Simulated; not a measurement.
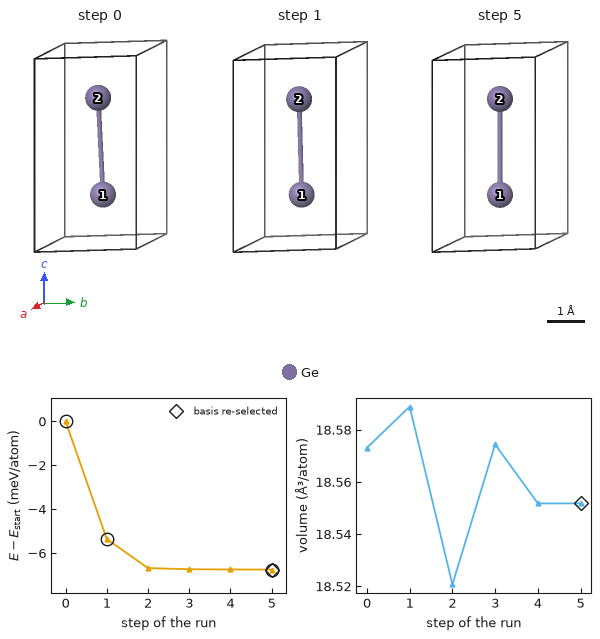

Frames of a relaxation of crystalline Ge (set up in C2/m), marked on the history of the run. A ball-and-stick model of the cell of the calculation, seen slightly off an axis.

Case: all atoms moved at random, sigma 0.1 Å for each component; relaxed back.

Level of theory: DFT PBE+D3(BJ), scalar-relativistic, plane waves, PAW. Settings: plane-wave cutoff 420 eV; k-point mesh 14 × 14 × 6; occupations gaussian; smearing width 0.15 eV; no spin polarisation; cell and atoms relaxed; force threshold 0.01 eV/Å; at most 80 steps.

Question: Describe the path.

Answer: After 4 accepted moves (5 points after the start) the energy has fallen by 6.7 meV per atom. The largest force component goes from 0.14 to under 0.0001 eV/Å. The pressure goes from −0.07 to 0.02 GPa. At 1 point the geometry stayed and the basis and grid were re-selected for the new cell (energy shift of less than 0.05 meV per atom at most each time). The largest moves relative to the cell, 0.091 Å, are those of Ge1 and Ge2. Ge1 goes roughly along [1 −1 0]. Cell: a = b 2.816 → 2.852 Å (+1.3 %), c 5.308 → 5.267 Å (−0.8 %), γ 118.0° → 120.0°. Volume −0.1 %. Near-neighbour distances that change, for instance: Ge1–Ge2 2.683 → 2.633 Å, Ge1–Ge1 2.899 → 2.852 Å, Ge1–Ge1 (another image) 2.816 → 2.852 Å. The space group (tolerance 0.01 Å) goes from C2/m (No. 12) to P6/mmm (No. 191). Cost: 92 s on 1 thread of Arm Neoverse V2, with other jobs on the host, peak memory 0.6 GiB. Energy changes below include the shifts from bases selected anew. From step 0 to 1: Ge atoms move most (0.04 Å), energy −5.4 meV per atom. From step 1 to 5: Ge atoms move most (0.05 Å), volume −0.2 %, energy −1.4 meV per atom.

```
step  E − E(0), meV/atom  largest force component, eV/Å  pressure, GPa  volume, Å³/atom                      note
   0                0.00                         0.1367          -0.07           18.573                          
   1               -5.36                         0.0270          -0.11           18.589                          
   2               -6.68                         0.0108           0.16           18.521                          
   3               -6.73                         0.0034          -0.07           18.574                          
   4               -6.74                         0.0001           0.01           18.552                          
   5               -6.75                         0.0001           0.02           18.552  same geometry, new basis
```
